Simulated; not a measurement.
SiO$_{2}$

The calculation's input:

```
crystal:
  lattice:
    - [4.233169, 0.0, 0.0]
    - [0.0, 4.233169, 0.0]
    - [0.0, 0.0, 2.693495]
  atoms:
    - { symbol: Si, position: [0.0, 0.0, 0.0] }
    - { symbol: Si, position: [0.5, 0.5, 0.5] }
    - { symbol: O, position: [0.806839, 0.193161, 0.5] }
    - { symbol: O, position: [0.306839, 0.306839, 0.0] }
    - { symbol: O, position: [0.193161, 0.806839, 0.5] }
    - { symbol: O, position: [0.693161, 0.693161, 0.0] }
hamiltonian:
  xc: pbe
  pseudopotentials: { kind: paw }
kpoints:
  mp_grid: { grid: [6, 6, 10] }
scf:
  occupations: { method: fermi_dirac, width: 0.05 }
output:
  forces: true
  stress: true
  eigenvalues: true
  write_density: true
  write_potential: true
  elf: true
  volumetric_format: npy
relax:
  f_tol: 0.01
  max_steps: 40
  cell: { stress_tol: 0.05 }
```

Launched as:

```sh
dft run input.yaml --threads 2 --pin off --max-ram 5632MiB --backend cpu --events-out ev --progress --plain --runs-dir out
```

Below, planes, directions and counts refer to the conventional cell (a = 4.24 Å, b = 4.24 Å, c = 2.69 Å, α = 90.00°, β = 90.00°, γ = 90.00°).

The fields are those of the run's last geometry, not of the input's.

Space group P4₂/mnm; a cell that goes back to a database of computed crystals (as listed there, or changed since), not necessarily the ambient phase.

The calculation used an electronic-structure code, Kohn-Sham DFT of a periodic cell, PBE, built-in PAW.

### What can the converged valence pseudo-density and electron localisation function tell about the bonding?

Si–O (1.77 Å): ρ at the midpoint is about 0.93 e/Å³; the ELF peaks at about 0.85 between the atoms.
Si–O (1.84 Å): the density is about 0.79 e/Å³ at the midpoint; the ELF peaks at about 0.85 between the atoms.

### Does the calculation make it a metal, or give it a gap?

It is gapped, with a Kohn–Sham gap of 5.0 eV at the computed k-points (the band edges may lie off the mesh, which would make the gap smaller).

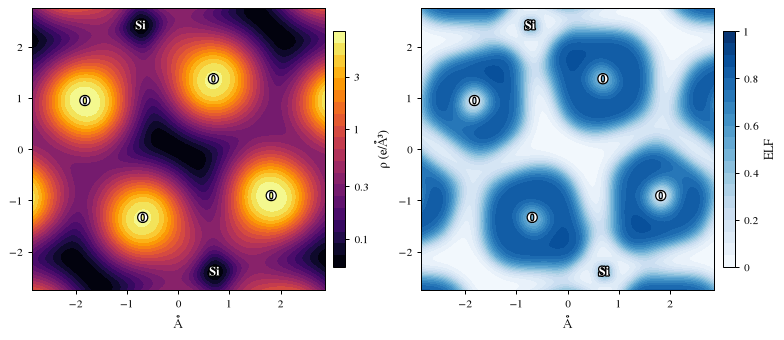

Computed valence pseudo-density and electron localisation function on the (111) plane of the conventional cell, in this order. 

Core electrons are frozen (PAW), and the valence fields are smoothed inside the atomic spheres.

Timing: the PBE cell relaxation behind this (6 atoms in its input) needed 12 s on 2 threads of Arm Neoverse V1, with a peak memory of 0.35 GiB. The host was shared with other jobs. The program was a development build.
